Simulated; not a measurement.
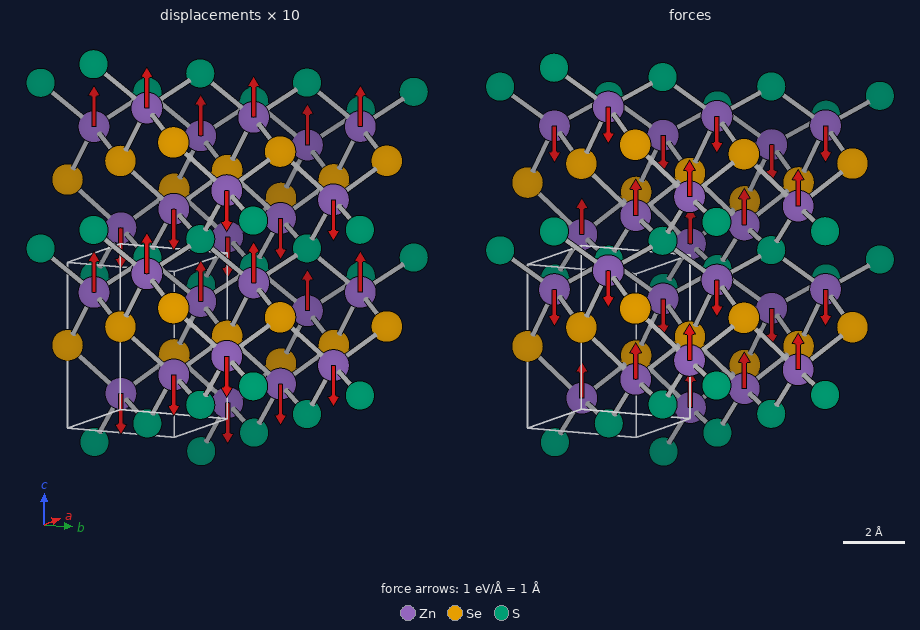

Left: crystalline Zn$_{2}$SeS (set up in P-4m2) in its unrelaxed database cell, with red arrows for the displacements applied to it (without the part that the change of the cell carries along). Right: the displaced structure with the computed forces. Besides, the cell is strained by −1.2 % along c and +1.8 % across it (volume +2.3 %). Style: ball-and-stick. Shown: the cell of the calculation, repeated 2 × 2 × 2 with one cell outlined, from a free direction.

Theory: DFT PBE, scalar-relativistic, plane waves, PAW. Settings: plane-wave cutoff 420 eV; k-point mesh 8 × 8 × 6; occupations gaussian; smearing width 0.02 eV; no spin polarisation.

> Describe the distortion and the response.

The Zn atoms are displaced by 0.14 Å relative to the cell. No relaxation follows. Near-neighbour distances before and after: Se–Zn 2.435 → 2.537 Å, S–Zn 2.352 → 2.299 Å. The space group stays P-4m2 (No. 115). It costs 40.6 meV per atom. Pressure: 2.2 GPa before, 0.9 GPa after. The principal stresses (compression positive) are 0.6 GPa along c and 1.0 GPa across it. The largest forces, 1.2 eV/Å, act on 2 Zn atoms of the calculation's cell. The forces point straight back along the displacements (cosine −1.00).

Of two timed runs behind this (PBE single point; inputs of 4 atoms), the shorter took 6.3 s of wall time and the longer 20 s, on one thread of Arm Neoverse V1 (where recorded). Launch command of the longer: `dft run input.yaml --threads 1 --pin off --max-ram 2560MiB --backend cpu --events-out ev --progress --plain --runs-dir out`. Some hosts were shared, and the program was a development build.
